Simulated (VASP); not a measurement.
Br

```cif
data_structure
_symmetry_space_group_name_H-M 'P 1'
_symmetry_Int_Tables_number 1
_cell_length_a 2.5735
_cell_length_b 3.4400
_cell_length_c 7.1560
_cell_angle_alpha 90.000
_cell_angle_beta 90.000
_cell_angle_gamma 90.000
_cell_volume 63.35
loop_
_atom_site_label
_atom_site_type_symbol
_atom_site_fract_x
_atom_site_fract_y
_atom_site_fract_z
_atom_site_occupancy
Br1 Br 0.00000 0.00000 0.00000 1
Br2 Br 0.50000 0.50000 0.50000 1
```

Space group Immm; a cell that goes back to a database of computed crystals (as listed there, or changed since), not necessarily the ambient phase; computed pressure about −2 GPa in this cell.

Method: Kohn-Sham DFT of a periodic cell, LDA, VASP PAW LDA potentials, minimal in VASP 6.6.1.

**Predict the valence pseudo-density and electron localisation function between the atoms.**

Br–Br (2.57 Å): the density is about 0.42 e/Å³ at the midpoint; the ELF is about 0.45 at the midpoint.

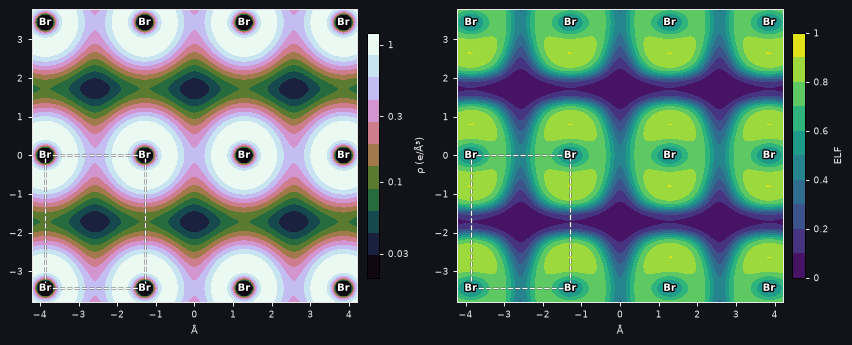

Computed valence pseudo-density and electron localisation function on the (001) plane of the conventional cell, in this order. 

The density is the valence pseudo-density of a PAW calculation; it isn't the true density close to the nuclei.

Run time: the LDA single point behind this took 54 s of wall time on one MPI rank of AMD EPYC 9R45 (Zen 5). Launch command: `mpirun -np 1 vasp_std > vasp.out`. The host was shared with other jobs.
